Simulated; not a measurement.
A point defect in InP. A set of calculations on one system.

Supercell: a = 12.43 Å, b = 12.43 Å, c = 12.43 Å, α = 60.00°, β = 60.00°, γ = 60.00°.

Method: DFT PBE, scalar-relativistic, plane waves, PAW.

Core electrons are frozen (PAW), so the maps are meaningful between the atoms, not at the nuclei.

Part 1: The defect

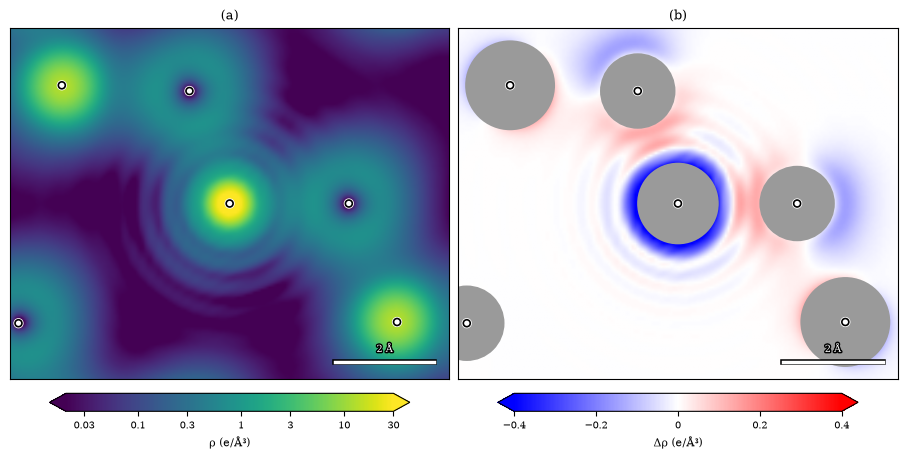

A point defect in InP, in a 54-site supercell (relaxed): (a) valence pseudo-density and (b) its difference from the perfect crystal, on a plane through the defect site (centre) and two of its neighbours; periodic copies of the defect may show near the edges. Circles mark nuclei; grey discs cover the cores in (b).

Host space group F-43m; k mesh 1×1×1 (Γ alone, too coarse to place levels well against the band edges), Gaussian smearing of 0.05 eV; spin-polarised. The defect started at one place with small seeded moments; other sites and spin states weren't tried.

Question: Which defect is it: interstitial Li, an indium vacancy or Ga on an indium site?

Answer: Ga on an indium site: the site holds an atom whose density differs from that of its host twins. Counted by group, the number of valence electrons is unchanged (the map also holds the semicore shells that the PAW files keep).

Part 2: States near the Fermi level

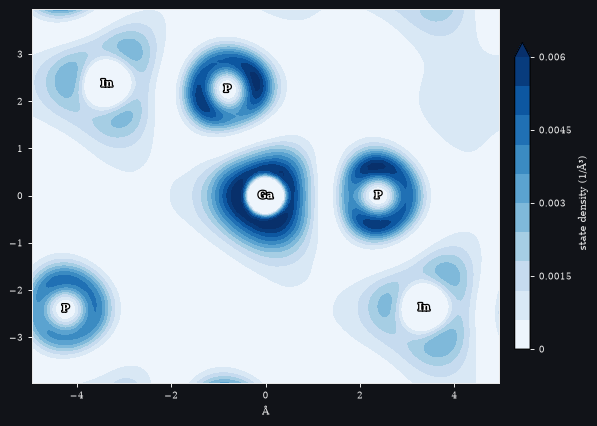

Ga on an indium site in InP (54-site supercell, relaxed). Density of the Kohn–Sham states between +0.29 and +0.35 eV from the Fermi level (set midway between the highest filled and lowest empty level), scaled to one electron: a map on a plane through the defect site (centre) and two of its neighbours; periodic copies of the defect may show near the edges.

Question: Describe this state.

Answer: The summed density of these states is spread over much of the cell: about 10 % lies on the five atoms within 2.4 Å of the site, out of 54. Shares are sums over atomic cells sized by the Bader volumes. Projected on a minimal set of atomic orbitals, a measure other than the cells, its character is In 5s (55 %) and P 3s (45 %). The window holds 2 spin-orbitals, empty. The perfect supercell's gap on this k mesh is 0.7 eV (semilocal functionals narrow gaps, and a coarse mesh can miss the band edges).

Part 3: Changing the charge

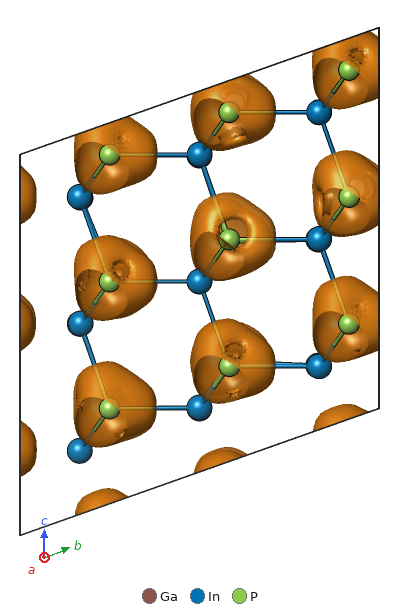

Ga on an indium site in InP (54-site supercell, charge +1 at the neutral defect's positions). Change of density from the neutral defect, for each electron removed, positive where density is lost: orange surfaces at +0.0015, none at −0.0015 1/Å³, in the supercell (defect at the centre) seen along the a axis (the regions close to the nuclei are left out). Cores are masked to 0.8 Å (Ga), 0.9 Å (In) and 0.8 Å (P).

Host space group F-43m; k mesh 1×1×1 (Γ alone, too coarse to place levels well against the band edges), Gaussian smearing of 0.05 eV; spin-polarised; the charge is compensated by a uniform background, with no correction for the cell's size. The defect started at one place with small seeded moments; other sites and spin states weren't tried.

Question: Does the defect hold the charge?

Answer: The map is the change of the whole density, so it holds the host's screening as well as the carrier: under 10 % of it stands above the even share that like atoms far from the site hold, and about 10 % lies on the five atoms within 2.4 Å of the site, out of 54.
Shares are sums over atomic cells sized by the Bader volumes.
Neither charge state keeps a moment in this calculation; in the one with an odd electron count both spins share partly filled bands, which isn't shown to be the ground state.
The charged cell has no gap at its Fermi level and the moment changes by less than the charge: the charge is exchanged largely with partly filled bands or levels, so in this small cell it isn't a clean charge state of the defect, whatever the isolated defect does.

Run times: 76 s (neutral defect), 3.9 s (perfect supercell), 12 s (state densities) and 77 s (charged defect), on 8 threads of Intel(R) Xeon(R) 6975P-C (Granite Rapids) (shared host).
